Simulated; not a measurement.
# Zr16S31 (charge +1): geometry relaxation (part 3 of 3)

Zr16S31 (defect cell, 47 atoms in the cell, total charge +1); DFT PBE, scalar-relativistic, plane waves, PAW, spin-polarised; cutoff 420 eV, 2×2×2 k-mesh, Gaussian smearing of 0.01 eV, collinear spins. The structure derives from a Materials Project entry. It belongs to a series of runs on one base structure; here: S vacancy (site d), charge +1, atoms relaxed at the host's cell, started again with a moment of 3 μB.

**Output, continued**
```
--- Relaxed structure (2 steps of the walk, 2 accepted, 0 SCFs on fresh bases) ---
  F+E_penalty+E_count = -94983.80040416 eV   max|allowed force component| = 2.442e-2 eV/Å
  atoms:
    - { symbol: Zr, position: [0.7489805152, 0.8790751184000001, 0.12242033299999999] }
    - { symbol: Zr, position: [0.498865793, 0.5097060783, -0.001732761499999967] }
    - { symbol: Zr, position: [0.7489805152000001, 0.12656018220000012, 0.3699053968] }
    - { symbol: Zr, position: [0.49488331420000004, 0.7523970595, 0.2424862547] }
    - { symbol: Zr, position: [0.2442674346, 0.3798145628, 0.12472641695000003] }
    - { symbol: Zr, position: [0.7394556031, 0.36471278500000004, 0.6181063718000002] }
    - { symbol: Zr, position: [0.0013935127000000002, -0.0008363531999999752, 0.00032411490000000065] }
    - { symbol: Zr, position: [0.4988657930000001, 0.0005985545000000087, 0.4891597147000001] }
    - { symbol: Zr, position: [0.24426743459999997, 0.61954101765, 0.3644528718] }
    - { symbol: Zr, position: [0.7394556030999999, 0.6213492312999999, 0.8747428181000001] }
    - { symbol: Zr, position: [-0.0021920190999999973, 0.24959350485000006, 0.24821447605000005] }
    - { symbol: Zr, position: [0.4969362866000001, 0.24736793190000003, 0.7495683547000002] }
    - { symbol: Zr, position: [0.2831570983, 0.8688118085000001, 0.62813011075] }
    - { symbol: Zr, position: [0.0013935127000000006, 0.5010693978, 0.5022298659] }
    - { symbol: Zr, position: [0.28315709830000013, 0.15502698755000005, 0.9143452898000002] }
    - { symbol: Zr, position: [-0.0034785429999998653, 0.7248609704000001, 0.7716604866000001] }
    - { symbol: S, position: [0.8168091077, 0.54981412185, 0.5298160531000001] }
    - { symbol: S, position: [0.06859768639999997, 0.1654100301, 0.8921023757999998] }
    - { symbol: S, position: [0.8168091077, 0.7869930545999999, 0.76699498585] }
    - { symbol: S, position: [0.5530819012000001, 0.41190080290000003, 0.6411810983000001] }
    - { symbol: S, position: [0.05150626309999998, 0.41557139325000003, 0.13593486985000006] }
    - { symbol: S, position: [0.3050983214, 0.03178508949999999, 0.52132011895] }
    - { symbol: S, position: [0.8101700706999999, 0.042273776900000004, 0.013270210200000021] }
    - { symbol: S, position: [0.5528058167, 0.66727312475, 0.88574421405] }
    - { symbol: S, position: [0.0685976864, 0.6764953106, 0.4031876563] }
    - { symbol: S, position: [0.3050983213999999, 0.28377820244999996, 0.7733132319] }
    - { symbol: S, position: [0.8101700706999999, 0.29689986049999995, 0.2678962938] }
    - { symbol: S, position: [0.5566284357, 0.91952893865, 0.13709949705] }
    - { symbol: S, position: [0.30357981999999994, 0.5416055738000001, 0.012100856900000012] }
    - { symbol: S, position: [0.5528058167, 0.16706160265, 0.38553269195] }
    - { symbol: S, position: [0.30357982, 0.7914789631, 0.26197424620000004] }
    - { symbol: S, position: [0.6872300869999999, 0.7106047799999999, 0.2289599328] }
    - { symbol: S, position: [0.45696077320000006, 0.3525956735000001, 0.12700107310000008] }
    - { symbol: S, position: [0.687230087, 0.9582701542000001, 0.476625307] }
    - { symbol: S, position: [0.43904492069999995, 0.5858753539499999, 0.35316956675] }
    - { symbol: S, position: [0.18951680039999996, 0.21072843139999997, 0.23076330710000004] }
    - { symbol: S, position: [0.6870891431000001, 0.20547951000000003, 0.7284285757000001] }
    - { symbol: S, position: [0.9367681522, 0.8322255199, 0.10538284884999999] }
    - { symbol: S, position: [0.45696077320000006, 0.8299597001000001, 0.6043650997000002] }
    - { symbol: S, position: [0.1895168004, 0.4587534933, 0.478788369] }
    - { symbol: S, position: [0.6870891431, 0.45866056739999994, 0.9816096331] }
    - { symbol: S, position: [0.9389245336, 0.08352132920000002, 0.35540320440000006] }
    - { symbol: S, position: [0.43486945210000016, 0.07822537550000011, 0.8566440766000001] }
    - { symbol: S, position: [0.1919458336, 0.7146394434, 0.7351312791] }
    - { symbol: S, position: [0.9367681522000001, 0.33138530335, 0.6045426323] }
    - { symbol: S, position: [0.19194583360000006, 0.9568145545, 0.9773063902000002] }
    - { symbol: S, position: [0.9349038722, 0.5680754611500001, 0.8668284110500002] }
--- Löwdin populations: 47 sites ---
  site symbol       q [e]    m [muB]
     0     Zr     11.1799     0.0367
     1     Zr     11.1890     0.0371
     2     Zr     11.1799     0.0367
     3     Zr     11.1883     0.0343
     4     Zr     11.1865     0.0382
     5     Zr     11.1826     0.0310
     6     Zr     11.1552     0.0133
     7     Zr     11.1890     0.0371
     8     Zr     11.1865     0.0382
     9     Zr     11.1826     0.0310
    10     Zr     11.1729     0.0277
    11     Zr     11.1627     0.0260
    12     Zr     11.1992     0.0168
    13     Zr     11.1552     0.0133
    14     Zr     11.1992     0.0168
    15     Zr     11.2011     0.0145
    16      S      6.3360     0.0005
    17      S      6.3302     0.0021
    18      S      6.3360     0.0005
    19      S      6.3355     0.0021
    20      S      6.2966    -0.0004
    21      S      6.3309     0.0005
    22      S      6.3328    -0.0001
    23      S      6.3026     0.0004
    24      S      6.3302     0.0021
    25      S      6.3309     0.0005
    26      S      6.3328    -0.0001
    27      S      6.3309     0.0032
    28      S      6.3267     0.0019
    29      S      6.3026     0.0004
    30      S      6.3267     0.0019
    31      S      6.3143     0.0018
    32      S      6.2549    -0.0011
    33      S      6.3143     0.0018
    34      S      6.3012     0.0017
    35      S      6.3311     0.0004
    36      S      6.3198     0.0012
    37      S      6.3317     0.0031
    38      S      6.2549    -0.0011
    39      S      6.3311     0.0004
    40      S      6.3198     0.0012
    41      S      6.3093     0.0004
    42      S      6.3657     0.0028
    43      S      6.3669     0.0007
    44      S      6.3317     0.0031
    45      S      6.3669     0.0007
    46      S      6.2573    -0.0005
  spilling = 0.005671 (of n_electrons = 377.000000)
```

**File populations.tsv**
```
# site	symbol	l	j	q_up	q_dn
# orbitals = lowdin
# n_electrons = 377.000000
# spilling = 0.005671
0	Zr	0_4S	-	0.983772	0.983763
0	Zr	0_5S	-	0.264347	0.262825
0	Zr	1_4P	-	2.997305	2.997315
0	Zr	2_4D	-	1.362873	1.327705
1	Zr	0_4S	-	0.983598	0.983591
1	Zr	0_5S	-	0.264111	0.262549
1	Zr	1_4P	-	2.997169	2.997175
1	Zr	2_4D	-	1.368146	1.332617
2	Zr	0_4S	-	0.983772	0.983763
2	Zr	0_5S	-	0.264347	0.262825
2	Zr	1_4P	-	2.997305	2.997315
2	Zr	2_4D	-	1.362873	1.327705
3	Zr	0_4S	-	0.983747	0.983742
3	Zr	0_5S	-	0.265062	0.263802
3	Zr	1_4P	-	2.997321	2.997333
3	Zr	2_4D	-	1.365162	1.332089
4	Zr	0_4S	-	0.983597	0.983591
4	Zr	0_5S	-	0.263654	0.262789
4	Zr	1_4P	-	2.997224	2.997229
4	Zr	2_4D	-	1.367889	1.330536
5	Zr	0_4S	-	0.983687	0.983684
5	Zr	0_5S	-	0.264512	0.263331
5	Zr	1_4P	-	2.997168	2.997175
5	Zr	2_4D	-	1.361437	1.331602
6	Zr	0_4S	-	0.984264	0.984264
6	Zr	0_5S	-	0.265260	0.264941
6	Zr	1_4P	-	2.997196	2.997207
6	Zr	2_4D	-	1.337512	1.324561
7	Zr	0_4S	-	0.983598	0.983591
7	Zr	0_5S	-	0.264111	0.262549
7	Zr	1_4P	-	2.997169	2.997175
7	Zr	2_4D	-	1.368146	1.332617
8	Zr	0_4S	-	0.983597	0.983591
8	Zr	0_5S	-	0.263654	0.262789
8	Zr	1_4P	-	2.997224	2.997229
8	Zr	2_4D	-	1.367889	1.330536
9	Zr	0_4S	-	0.983687	0.983684
9	Zr	0_5S	-	0.264512	0.263331
9	Zr	1_4P	-	2.997168	2.997175
9	Zr	2_4D	-	1.361437	1.331602
10	Zr	0_4S	-	0.983804	0.983792
10	Zr	0_5S	-	0.264286	0.263063
10	Zr	1_4P	-	2.997296	2.997301
10	Zr	2_4D	-	1.354938	1.328434
11	Zr	0_4S	-	0.984232	0.984226
11	Zr	0_5S	-	0.265725	0.264766
11	Zr	1_4P	-	2.997216	2.997226
11	Zr	2_4D	-	1.347184	1.322142
12	Zr	0_4S	-	0.984276	0.984276
12	Zr	0_5S	-	0.257452	0.256192
12	Zr	1_4P	-	2.993482	2.993489
12	Zr	2_4D	-	1.372759	1.357229
13	Zr	0_4S	-	0.984264	0.984264
13	Zr	0_5S	-	0.265260	0.264941
13	Zr	1_4P	-	2.997196	2.997207
13	Zr	2_4D	-	1.337512	1.324561
14	Zr	0_4S	-	0.984276	0.984276
14	Zr	0_5S	-	0.257452	0.256192
14	Zr	1_4P	-	2.993482	2.993489
14	Zr	2_4D	-	1.372759	1.357229
15	Zr	0_4S	-	0.984276	0.984270
15	Zr	0_5S	-	0.257109	0.256285
15	Zr	1_4P	-	2.993389	2.993383
15	Zr	2_4D	-	1.373037	1.359336
16	S	0_3S	-	0.880323	0.880186
16	S	1_3P	-	2.287934	2.287598
17	S	0_3S	-	0.880266	0.879882
17	S	1_3P	-	2.285881	2.284177
18	S	0_3S	-	0.880323	0.880186
18	S	1_3P	-	2.287934	2.287598
19	S	0_3S	-	0.880609	0.880194
19	S	1_3P	-	2.288204	2.286526
20	S	0_3S	-	0.878507	0.878559
20	S	1_3P	-	2.269603	2.269903
21	S	0_3S	-	0.880103	0.879868
21	S	1_3P	-	2.285576	2.285356
22	S	0_3S	-	0.880315	0.880153
22	S	1_3P	-	2.286074	2.286306
23	S	0_3S	-	0.878828	0.878721
23	S	1_3P	-	2.272667	2.272397
24	S	0_3S	-	0.880266	0.879882
24	S	1_3P	-	2.285881	2.284177
25	S	0_3S	-	0.880103	0.879868
25	S	1_3P	-	2.285576	2.285356
26	S	0_3S	-	0.880315	0.880153
26	S	1_3P	-	2.286074	2.286306
27	S	0_3S	-	0.880439	0.879849
27	S	1_3P	-	2.286595	2.284012
28	S	0_3S	-	0.879502	0.879064
28	S	1_3P	-	2.284835	2.283349
29	S	0_3S	-	0.878828	0.878721
29	S	1_3P	-	2.272667	2.272397
30	S	0_3S	-	0.879502	0.879064
30	S	1_3P	-	2.284835	2.283349
31	S	0_3S	-	0.879704	0.879448
31	S	1_3P	-	2.278342	2.276759
32	S	0_3S	-	0.882716	0.882506
32	S	1_3P	-	2.244195	2.245505
33	S	0_3S	-	0.879704	0.879448
33	S	1_3P	-	2.278342	2.276759
34	S	0_3S	-	0.879721	0.879269
34	S	1_3P	-	2.271740	2.270457
35	S	0_3S	-	0.880376	0.880159
35	S	1_3P	-	2.285376	2.285193
36	S	0_3S	-	0.880556	0.880236
36	S	1_3P	-	2.279970	2.279051
37	S	0_3S	-	0.880939	0.880349
37	S	1_3P	-	2.286457	2.283923
38	S	0_3S	-	0.882716	0.882506
38	S	1_3P	-	2.244195	2.245505
39	S	0_3S	-	0.880376	0.880159
39	S	1_3P	-	2.285376	2.285193
40	S	0_3S	-	0.880556	0.880236
40	S	1_3P	-	2.279970	2.279051
41	S	0_3S	-	0.879561	0.879268
41	S	1_3P	-	2.275317	2.275171
42	S	0_3S	-	0.874402	0.874252
42	S	1_3P	-	2.309847	2.307234
43	S	0_3S	-	0.873787	0.873736
43	S	1_3P	-	2.310036	2.309352
44	S	0_3S	-	0.880939	0.880349
44	S	1_3P	-	2.286457	2.283923
45	S	0_3S	-	0.873787	0.873736
45	S	1_3P	-	2.310036	2.309352
46	S	0_3S	-	0.882558	0.882584
46	S	1_3P	-	2.245804	2.246327
```

**Trajectory as extended XYZ (Å, eV, eV/Å), 2 frames, from step=1 to step=2**
```
47
Lattice="-7.3704 -6.3830 6.7579 7.3704 -6.3830 -6.7579 7.3704 6.3830 6.7579" Properties=species:S:1:pos:R:3:forces:R:3 step=1 energy=-94983.80040
Zr    1.8611   -9.6104   -0.0519   -0.0028  -0.0071  -0.0006
Zr    0.0671   -6.4487   -0.0850   -0.0150  -0.0025  -0.0087
Zr   -1.8611   -3.2275    6.7060    0.0028  -0.0071  -0.0006
Zr    3.6852   -6.4136   -0.1016    0.0000   0.0045  -0.0027
Zr    1.9183   -3.1874   -0.0731   -0.0087   0.0114  -0.0048
Zr    1.7937   -3.1025    6.7096    0.0065  -0.0131  -0.0119
Zr   -0.0140   -0.0015    0.0173   -0.0072   0.0028  -0.0028
Zr   -0.0671   -0.0658    6.6729    0.0150  -0.0025  -0.0087
Zr    5.4521   -3.1874   -0.0731    0.0087   0.0114  -0.0048
Zr    5.5767   -3.1025    6.7096   -0.0065  -0.0131  -0.0119
Zr    3.6852    0.0052   -0.0241    0.0000   0.0090   0.0102
Zr    3.6852    0.0336    6.7521    0.0000  -0.0085   0.0015
Zr    8.9461   -3.3436    0.2870   -0.0005  -0.0027   0.0246
Zr    7.3845   -0.0015    0.0173    0.0072   0.0028  -0.0028
Zr    5.7947    3.0393    7.0450    0.0005  -0.0027   0.0246
Zr   11.0556    0.3209    0.2928    0.0000  -0.0051   0.0165
S     1.9371   -5.3413    5.3848   -0.0028  -0.0014  -0.0019
S     7.2887    4.2006    5.3745    0.0037  -0.0017  -0.0050
S     5.4333   -5.3413    5.3848    0.0028  -0.0014  -0.0019
S     3.6852   -2.0668    5.2871    0.0000  -0.0054  -0.0025
S     3.6852   -2.1137   -1.5417    0.0000  -0.0032  -0.0062
S     1.8279    1.1773    5.3701   -0.0033   0.0016  -0.0082
S    -5.5619   -5.3564    5.2790    0.0013   0.0021  -0.0069
S     7.3720   -2.1340    5.2122    0.0000   0.0016  -0.0052
S     7.4521   -2.1824   -1.3834   -0.0037  -0.0017  -0.0050
S     5.5425    1.1773    5.3701    0.0033   0.0016  -0.0082
S    -1.8085   -5.3564    5.2790   -0.0013   0.0021  -0.0069
S     3.6852   -8.5472   -1.5259    0.0000   0.0001  -0.0092
S     1.8435   -5.3176   -1.5268    0.0018   0.0012  -0.0101
S    -0.0016   -2.1340    5.2122    0.0000   0.0016  -0.0052
S     5.5269   -5.3176   -1.5268   -0.0018   0.0012  -0.0101
S     1.8598   -7.4609    1.3893    0.0024   0.0002   0.0101
S     0.1668   -4.3567    1.5636    0.0002   0.0051   0.0000
S     5.5106   -7.4609    1.3893   -0.0024   0.0002   0.0101
S     3.6852   -4.2878    1.3944    0.0000  -0.0035   0.0092
S     1.8572   -1.0818    1.4161    0.0053  -0.0064   0.0047
S     1.8192   -1.0477    8.1773   -0.0026   0.0082   0.0073
S     0.0062  -10.6188    1.4187    0.0040   0.0007   0.0066
S     7.2036   -4.3567    1.5636   -0.0002   0.0051   0.0000
S     5.5133   -1.0818    1.4161   -0.0053  -0.0064   0.0047
S     5.5513   -1.0477    8.1773    0.0026   0.0082   0.0073
S    -3.6852   -4.2577    8.1825    0.0000  -0.0056   0.0072
S     3.6852    2.1929    8.1993    0.0000   0.0065  -0.0011
S     9.2707   -1.0944    1.4356    0.0005   0.0017   0.0016
S    -0.0062   -4.2358    8.1766   -0.0040   0.0007   0.0066
S    12.8406   -1.0944    1.4356   -0.0005   0.0017   0.0016
S     3.6852   -4.0605    8.3369    0.0000   0.0078   0.0006
47
Lattice="-7.3704 -6.3830 6.7579 7.3704 -6.3830 -6.7579 7.3704 6.3830 6.7579" Properties=species:S:1:pos:R:3:forces:R:3 step=2 energy=-94983.80040
Zr    1.8611   -9.6104   -0.0519   -0.0029  -0.0070  -0.0006
Zr    0.0671   -6.4487   -0.0850   -0.0150  -0.0025  -0.0088
Zr   -1.8611   -3.2275    6.7060    0.0029  -0.0070  -0.0006
Zr    3.6852   -6.4136   -0.1016    0.0000   0.0046  -0.0027
Zr    1.9183   -3.1874   -0.0731   -0.0087   0.0113  -0.0048
Zr    1.7937   -3.1025    6.7096    0.0064  -0.0129  -0.0119
Zr   -0.0140   -0.0015    0.0173   -0.0073   0.0027  -0.0028
Zr   -0.0671   -0.0658    6.6729    0.0150  -0.0025  -0.0088
Zr    5.4521   -3.1874   -0.0731    0.0087   0.0113  -0.0048
Zr    5.5767   -3.1025    6.7096   -0.0064  -0.0129  -0.0119
Zr    3.6852    0.0052   -0.0241    0.0000   0.0089   0.0102
Zr    3.6852    0.0336    6.7521    0.0000  -0.0084   0.0016
Zr    8.9461   -3.3436    0.2870   -0.0008  -0.0029   0.0244
Zr    7.3845   -0.0015    0.0173    0.0073   0.0027  -0.0028
Zr    5.7947    3.0393    7.0450    0.0008  -0.0029   0.0244
Zr   11.0556    0.3209    0.2928    0.0000  -0.0049   0.0163
S     1.9371   -5.3413    5.3848   -0.0025  -0.0014  -0.0017
S     7.2887    4.2006    5.3745    0.0037  -0.0020  -0.0049
S     5.4333   -5.3413    5.3848    0.0025  -0.0014  -0.0017
S     3.6852   -2.0668    5.2871    0.0000  -0.0053  -0.0024
S     3.6852   -2.1137   -1.5417    0.0000  -0.0033  -0.0062
S     1.8279    1.1773    5.3701   -0.0034   0.0016  -0.0080
S    -5.5619   -5.3564    5.2790    0.0014   0.0022  -0.0069
S     7.3720   -2.1340    5.2122    0.0000   0.0018  -0.0051
S     7.4521   -2.1824   -1.3834   -0.0037  -0.0020  -0.0049
S     5.5425    1.1773    5.3701    0.0034   0.0016  -0.0080
S    -1.8085   -5.3564    5.2790   -0.0014   0.0022  -0.0069
S     3.6852   -8.5472   -1.5259    0.0000   0.0002  -0.0091
S     1.8435   -5.3176   -1.5268    0.0018   0.0011  -0.0101
S    -0.0016   -2.1340    5.2122    0.0000   0.0018  -0.0051
S     5.5269   -5.3176   -1.5268   -0.0018   0.0011  -0.0101
S     1.8598   -7.4609    1.3893    0.0024   0.0004   0.0100
S     0.1668   -4.3567    1.5636    0.0000   0.0052  -0.0002
S     5.5106   -7.4609    1.3893   -0.0024   0.0004   0.0100
S     3.6852   -4.2878    1.3944    0.0000  -0.0035   0.0091
S     1.8572   -1.0818    1.4161    0.0054  -0.0066   0.0047
S     1.8192   -1.0477    8.1773   -0.0026   0.0083   0.0073
S     0.0062  -10.6188    1.4187    0.0040   0.0008   0.0065
S     7.2036   -4.3567    1.5636    0.0000   0.0052  -0.0002
S     5.5133   -1.0818    1.4161   -0.0054  -0.0066   0.0047
S     5.5513   -1.0477    8.1773    0.0026   0.0083   0.0073
S    -3.6852   -4.2577    8.1825    0.0000  -0.0056   0.0071
S     3.6852    2.1929    8.1993    0.0000   0.0065  -0.0012
S     9.2707   -1.0944    1.4356    0.0006   0.0016   0.0015
S    -0.0062   -4.2358    8.1766   -0.0040   0.0008   0.0065
S    12.8406   -1.0944    1.4356   -0.0006   0.0016   0.0015
S     3.6852   -4.0605    8.3369    0.0000   0.0074   0.0003
```

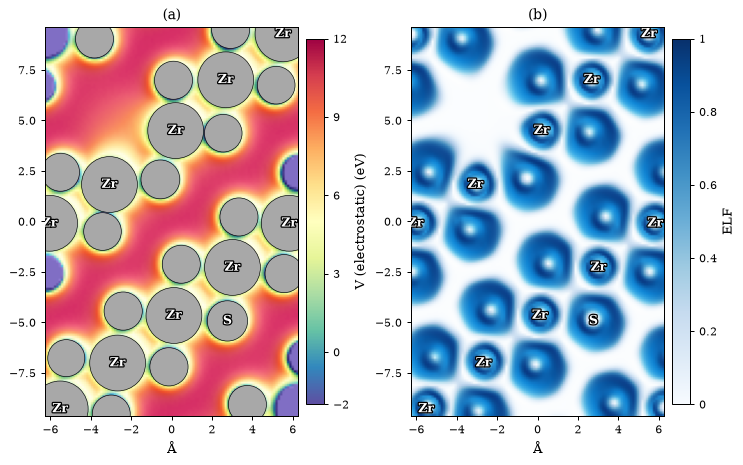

(a) electrostatic potential (local pseudopotential plus Hartree) felt by an electron; (b) electron localisation function on the (011) plane of the calculation cell. Grey discs, where drawn, cover atomic cores. Zr–S (2.67 Å): the ELF is about 0.35 at the midpoint (no shared pair; the contact is polar). The strong features right at Zr lie inside the PAW spheres (semicore, d or f shells) and say nothing about bonding. Outside the cores the potential energy rises away from the atoms and is highest about 2.3 Å from the nearest atoms; outside the discs it spans about 13 eV, and its zero is arbitrary. The plotted fields are those of the smooth pseudo-waves, so they aren't physical inside the PAW spheres.

**Key numbers**

- outcome: converged
- electrons treated: 377
- free energy: −94983.8004 eV
- Fermi energy: 6.093 eV
- gap on the k-point mesh: none (metallic)
- net moment of the cell: 0.50 μB
- integrated absolute moment: 0.57 μB
- final volume: 1271.71 Å³
- largest force (length of the vector) at the end: 0.025 eV/Å
- hardware: 4 threads of Arm Neoverse V2, 24 GiB of memory available, shared host
- wall time: 6.1 min (CPU time 23 min)
- peak memory: 5.8 GiB

**Remarks**

The program warns: the exchange-correlation potential is rough where the density is thin. The cell is charged and computed with a neutralising background, so its energy and pressure depend on the cell and aren't those of a real crystal.
